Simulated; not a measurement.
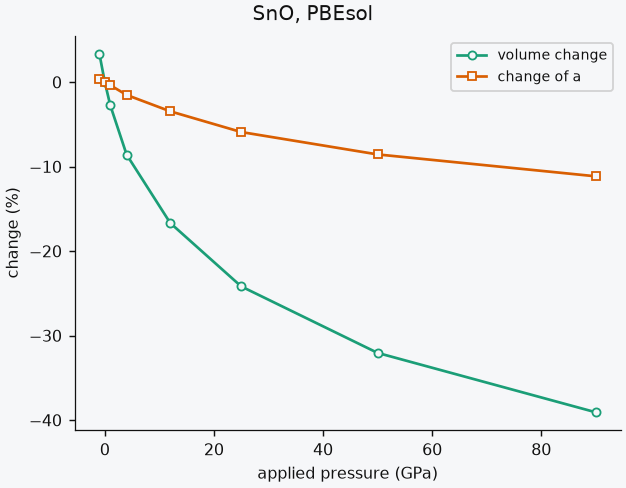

Plotted: volume change and change of a against applied pressure for SnO, space group P4/nmm (No. 129).

Cell as given: a = 3.805 Å, b = 3.805 Å, c = 4.753 Å, α = 90.00°, β = 90.00°, γ = 90.00°; 4 atoms.

Computed with an electronic-structure code: volume, enthalpy and cell of a crystal along a series of hydrostatic pressures at zero temperature, keeping its symmetry; changes are against the given cell; the k mesh follows the cell and the gap; plane waves with PAW datasets, Γ-centred k mesh. Level: PBEsol, no spin polarisation.

| setting | value |
| --- | --- |
| wave cutoff | 420 eV |
| occupations | Gaussian |
| k mesh at zero pressure | 12×12×10 |
| smearing width at zero pressure | 0.1 eV |

The change of b equals the change of a.

The numbers behind the figure:

| applied pressure (GPa) | volume change (%) | change of a (%) |
| --- | --- | --- |
| −1 | 3.38 | 0.40 |
| 0 | 0.00 | 0.00 |
| 1 | −2.74 | −0.37 |
| 4 | −8.59 | −1.52 |
| 12 | −16.68 | −3.46 |
| 25 | −24.18 | −5.91 |
| 50 | −32.05 | −8.56 |
| 90 | −39.08 | −11.15 |

Limits of the calculation: a crossing between the sampled k points may be missed; far from the equilibrium volume.

Cost: 8 timed runs behind this (inputs of 4 atoms) took 37 s to 2.6 min of wall time each (median 2.1 min), on one thread of Arm Neoverse V1 or Arm Neoverse V2. For example: PBEsol cell relaxation, 37 s. The hosts were shared, so the times are rough. The program was a development build.
